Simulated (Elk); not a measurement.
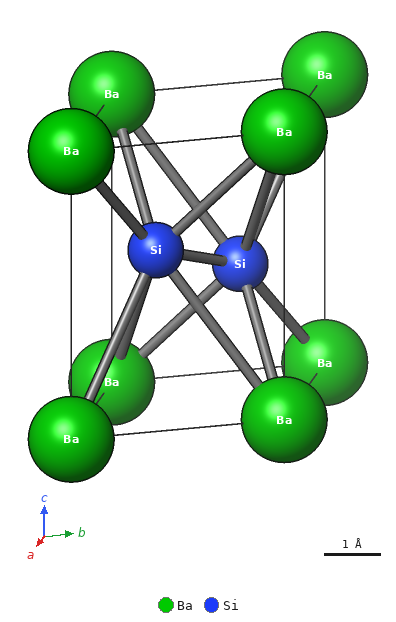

*The structure (ball-and-stick view of the cell of the calculation, seen slightly off an axis).*

# Optical-spectrum calculation, with input and output: BaSi₂ (part 1 of 2)

- system: BaSi₂ (P-3m1, 3 atoms in the cell)
- method: DFT, PBE, all-electron APW+lo, Dirac cores, scalar-relativistic bands with second-variational spin-orbit coupling (Elk 11.2.3 (patched build))

The structure derives from an entry of the Crystallography Open Database. It belongs to a series of runs on one base structure; here: absorption at the Si L2,3 edge.

**Standard output**
```
┌─────────────────────────────────┐
│ Elk code version 11.2.3 started │
└─────────────────────────────────┘

┌──────────────────┐
│ Current task : 0 │
└──────────────────┘

Warning(chksvso): spin-orbit splittings by the second variation are low, by 9 per cent in xenon's
 p shell and 22 in radon's: local-orbitals by j (lorbdm 7 and 8, zora) mend levels alone

Warning(gndstate): core states of species 2 leak from the muffin-tin :   0.1840932361E-03

┌────────────────────┐
│ Current task : 120 │
└────────────────────┘

Warning(chksvso): spin-orbit splittings by the second variation are low, by 9 per cent in xenon's
 p shell and 22 in radon's: local-orbitals by j (lorbdm 7 and 8, zora) mend levels alone

Info(genpmat): 1 of 62 k-points
Info(genpmat): 2 of 62 k-points
Info(genpmat): 3 of 62 k-points
Info(genpmat): 4 of 62 k-points
Info(genpmat): 5 of 62 k-points
Info(genpmat): 6 of 62 k-points
Info(genpmat): 7 of 62 k-points
Info(genpmat): 8 of 62 k-points
Info(genpmat): 9 of 62 k-points
Info(genpmat): 10 of 62 k-points
Info(genpmat): 11 of 62 k-points
Info(genpmat): 12 of 62 k-points
Info(genpmat): 13 of 62 k-points
Info(genpmat): 14 of 62 k-points
Info(genpmat): 15 of 62 k-points
Info(genpmat): 16 of 62 k-points
Info(genpmat): 17 of 62 k-points
Info(genpmat): 18 of 62 k-points
Info(genpmat): 19 of 62 k-points
Info(genpmat): 20 of 62 k-points
Info(genpmat): 21 of 62 k-points
Info(genpmat): 22 of 62 k-points
Info(genpmat): 23 of 62 k-points
Info(genpmat): 24 of 62 k-points
Info(genpmat): 25 of 62 k-points
Info(genpmat): 26 of 62 k-points
Info(genpmat): 27 of 62 k-points
Info(genpmat): 28 of 62 k-points
Info(genpmat): 29 of 62 k-points
Info(genpmat): 30 of 62 k-points
Info(genpmat): 31 of 62 k-points
Info(genpmat): 32 of 62 k-points
Info(genpmat): 33 of 62 k-points
Info(genpmat): 34 of 62 k-points
Info(genpmat): 35 of 62 k-points
Info(genpmat): 36 of 62 k-points
Info(genpmat): 37 of 62 k-points
Info(genpmat): 38 of 62 k-points
Info(genpmat): 39 of 62 k-points
Info(genpmat): 40 of 62 k-points
Info(genpmat): 41 of 62 k-points
Info(genpmat): 42 of 62 k-points
Info(genpmat): 43 of 62 k-points
Info(genpmat): 44 of 62 k-points
Info(genpmat): 45 of 62 k-points
Info(genpmat): 46 of 62 k-points
Info(genpmat): 47 of 62 k-points
Info(genpmat): 48 of 62 k-points
Info(genpmat): 49 of 62 k-points
Info(genpmat): 50 of 62 k-points
Info(genpmat): 51 of 62 k-points
Info(genpmat): 52 of 62 k-points
Info(genpmat): 53 of 62 k-points
Info(genpmat): 54 of 62 k-points
Info(genpmat): 55 of 62 k-points
Info(genpmat): 56 of 62 k-points
Info(genpmat): 57 of 62 k-points
Info(genpmat): 58 of 62 k-points
Info(genpmat): 59 of 62 k-points
Info(genpmat): 60 of 62 k-points
Info(genpmat): 61 of 62 k-points
Info(genpmat): 62 of 62 k-points

Info(writepmat):
 momentum matrix elements written to file PMAT.OUT

┌────────────────────┐
│ Current task : 121 │
└────────────────────┘

Warning(chksvso): spin-orbit splittings by the second variation are low, by 9 per cent in xenon's
 p shell and 22 in radon's: local-orbitals by j (lorbdm 7 and 8, zora) mend levels alone

Info(dielectric):
 dielectric tensor written to EPSILON_ij.OUT
 optical conductivity written to SIGMA_ij.OUT
 for components
  i = 1, j = 1
  i = 2, j = 2
  i = 3, j = 3

┌──────────────────┐
│ Elk code stopped │
└──────────────────┘
```

**INFO.OUT (set-up, first and last loops)**
```
┌─────────────────────────┐
│ Elk code version 11.2.3 │
└─────────────────────────┘

All units are atomic (Hartree, Bohr, etc.)

┌─────────────────────────────────────────────────┐
│ Ground-state run starting from atomic densities │
└─────────────────────────────────────────────────┘

Lattice vectors :
   7.647717691       0.000000000       0.000000000
  -3.823858846       6.623117802       0.000000000
   0.000000000       0.000000000       10.07224024

Reciprocal lattice vectors :
  0.8215765227      0.4743374265      -0.000000000
   0.000000000      0.9486748531       0.000000000
   0.000000000      -0.000000000      0.6238120969

Unit cell volume      :    510.1764455
Brillouin zone volume :   0.4862047545

Muffin-tin inner radius fraction :   0.1000000000E-01

Nuclei treated as point charges

Species : 1 (Ba)
 parameters loaded from : Ba.in
 name : barium
 nuclear charge    :   -56.00000000
 electronic charge :    56.00000000
 atomic mass :    250331.8071
 muffin-tin radius :    2.700000000
 number of radial points in muffin-tin :   1397
 inner part over the whole radius :   0.9783081903E-02
 number on inner part of muffin-tin    :   1013
 approximate nuclear radius :   0.9171481901E-04
 number of mesh points to nuclear radius :    543
 atomic positions (lattice), magnetic fields (Cartesian) :
  1 :   0.00000000  0.00000000  0.00000000    0.00000000  0.00000000  0.00000000

Species : 2 (Si)
 parameters loaded from : Si.in
 name : silicon
 nuclear charge    :   -14.00000000
 electronic charge :    14.00000000
 atomic mass :    51196.73458
 muffin-tin radius :    2.120000000
 number of radial points in muffin-tin :    797
 inner part over the whole radius :   0.9752579938E-02
 number on inner part of muffin-tin    :    565
 approximate nuclear radius :   0.5963282101E-04
 number of mesh points to nuclear radius :    272
 atomic positions (lattice), magnetic fields (Cartesian) :
  1 :   0.33333333 -0.33333333  0.43200000    0.00000000  0.00000000  0.00000000
  2 :  -0.33333333  0.33333333 -0.43200000    0.00000000  0.00000000  0.00000000

Total number of atoms per unit cell :    3
Total muffin-tin volume :    162.2706161
 ratio of muffin-tin to unit cell volume :   0.3180676362

Spin treatment :
 spin-polarised
 spin-orbit coupling
 global magnetic field (Cartesian) :    0.000000000       0.000000000       0.000000000
 non-collinear magnetisation

Number of Bravais lattice symmetries :   24
Number of crystal symmetries         :   12
Crystal has inversion symmetry
Real symmetric eigensolver will be used

k-point grid :      9     9     6
k-point offset :    0.000000000       0.000000000       0.000000000
k-point set is reduced with full crystal symmetry group
Total number of k-points :       62

Muffin-tin radius times maximum |G+k| :    8.000000000
 using average radius
Maximum |G+k| for APW functions       :    3.458213256
Maximum (1/2)|G+k|²                   :    5.979619464
Maximum |G| for potential and density :    16.00000000
Constant for pseudocharge density :   11
 order of it for each species :   18  18
 order of it for pair densities of each species (exact exchange by exxq0 0: 19) :   17  11
Radial integration step length :    4

G-vector grid sizes :     40    40    54
Number of G-vectors :    35397

Maximum angular momentum used for
 APW functions            :   10
 outer part of muffin-tin :    7
 inner part of muffin-tin :    3

Total nuclear charge    :   -84.00000000
Total core charge       :    44.00000000
Total valence charge    :    40.00000000
Total excess charge     :    0.000000000
Total electronic charge :    84.00000000

Effective Wigner radius, rₛ :    1.131837736

Number of empty states         :     42
Total number of valence states :    126
Total number of core states    :     44

Third-order local-orbitals added for an l without core states : T
Total number of local-orbitals :     72

Exchange-correlation functional :     20     0     0
 Perdew-Burke-Ernzerhof, Phys. Rev. Lett. 77, 3865 (1996)
 gradient requirement :    1
 generalised gradient approximation (GGA)

Smearing type :    3
 Fermi-Dirac
Smearing width :   0.1000000000E-01
Effective electronic temperature (K) :    3157.750248

Mixing type :    3
 Broyden mixing, J. Phys. A: Math. Gen. 17, L317 (1984)

Kohn-Sham potential initialised from atomic data

┌──────────────────────────────┐
│ Self-consistent loop started │
└──────────────────────────────┘

┌─────────────────┐
│ Loop number : 1 │
└─────────────────┘

Energies :
 Fermi                       :     0.16896787896122
 sum of occupied eigenvalues :     -5330.6410363519
 electron kinetic            :      9268.8111688221
 core electron kinetic       :      8847.7379457042
 Coulomb                     :     -17749.021810223
 Coulomb potential           :     -14280.822679602
 nuclear-nuclear             :     -773.88700956548
 electron-nuclear            :     -19679.866246296
 Hartree                     :      2704.7314456394
 Madelung                    :     -10608.610470422
 xc potential                :     -318.62952557234
 xc effective B-field        :    -0.11183974422692E-10
 external B-field            :      0.0000000000000
 exchange                    :     -235.96714278680
 correlation                 :     -4.1614975801877
 electron entropic           :    -0.83763755705434E-02
 total energy                :     -8720.3476581431
 (external B-field energy excluded from total)

Charges :
 core                        :    44.00000000
 valence                     :    40.00000000
 interstitial                :    6.467861122
 muffin-tins (core leakage)
  species : 1 (Ba)
   atom 1                    :    53.48155545     (  0.1064084677E-04)
  species : 2 (Si)
   atom 1                    :    12.02529172     (  0.1873752135E-03)
   atom 2                    :    12.02529172     (  0.1873752135E-03)
 total in muffin-tins        :    77.53213888
 total calculated charge     :    83.99964504
 total charge                :    84.00000000
 error                       :   0.3549626232E-03

Moments :
 interstitial                :  -0.1292247414E-20 -0.2235906234E-20 -0.3263448030E-26
 muffin-tins
  species : 1 (Ba)
   atom 1                    :  -0.8609991650E-24  0.3482222508E-23 -0.1270143435E-23
  species : 2 (Si)
   atom 1                    :  -0.1186687421E-20 -0.1291742647E-21   0.000000000
   atom 2                    :  -0.1186687421E-20 -0.1291742647E-21   0.000000000
 total in muffin-tins        :  -0.2374235842E-20 -0.2548663069E-21 -0.1270143435E-23
 total moment                :  -0.3666483256E-20 -0.2490772541E-20 -0.1273406883E-23

┌─────────────────┐
│ Loop number : 2 │
└─────────────────┘

Energies :
 Fermi                       :     0.16999999044027
 sum of occupied eigenvalues :     -5330.5836619246
 electron kinetic            :      9266.4068169243
 core electron kinetic       :      8846.3632592410
 Coulomb                     :     -17749.030832583
 Coulomb potential           :     -14280.794727898
 nuclear-nuclear             :     -773.88700956548
 electron-nuclear            :     -19679.910131244
 Hartree                     :      2704.7663082265
 Madelung                    :     -10608.633468634
 xc potential                :     -316.19575095078
 xc effective B-field        :    -0.11165900266993E-10
 external B-field            :      0.0000000000000
 exchange                    :     -235.96749038802
 correlation                 :     -4.1615488988153
 electron entropic           :    -0.83831355494389E-02
 total energy                :     -8722.7614380807
 (external B-field energy excluded from total)

Charges :
 core                        :    44.00000000
 valence                     :    40.00000000
 interstitial                :    6.467865238
 muffin-tins (core leakage)
  species : 1 (Ba)
   atom 1                    :    53.48315097     (  0.1063729442E-04)
  species : 2 (Si)
   atom 1                    :    12.02449190     (  0.1873578475E-03)
   atom 2                    :    12.02449190     (  0.1873578475E-03)
 total in muffin-tins        :    77.53213476
 total calculated charge     :    83.99964513
 total charge                :    84.00000000
 error                       :   0.3548730240E-03

Moments :
 interstitial                :  -0.6613036028E-20 -0.1146592171E-19 -0.3163511758E-25
 muffin-tins
  species : 1 (Ba)
   atom 1                    :   0.3242117819E-23  0.2252760418E-23  0.2114213676E-23
  species : 2 (Si)
   atom 1                    :   0.1465457853E-20 -0.1008174927E-20   0.000000000
   atom 2                    :   0.1465457853E-20 -0.1008174927E-20   0.000000000
 total in muffin-tins        :   0.2934157824E-20 -0.2014097094E-20  0.2114213676E-23
 total moment                :  -0.3678878204E-20 -0.1348001880E-19  0.2082578559E-23

RMS change in Kohn-Sham potential (target) :   0.2737798980     (  0.1000000000E-05)
Absolute change in total energy (target)   :    2.413779938     (  0.1000000000E-04)

[... loops left out ...]

┌──────────────────┐
│ Loop number : 16 │
└──────────────────┘
```

Time and hardware: the Elk run behind this (3 atoms in its input) took 16 min of wall time on one thread of Arm Neoverse N1. Command: `OMP_NUM_THREADS=1 elk`. The host was shared with other jobs, which can slow a run.
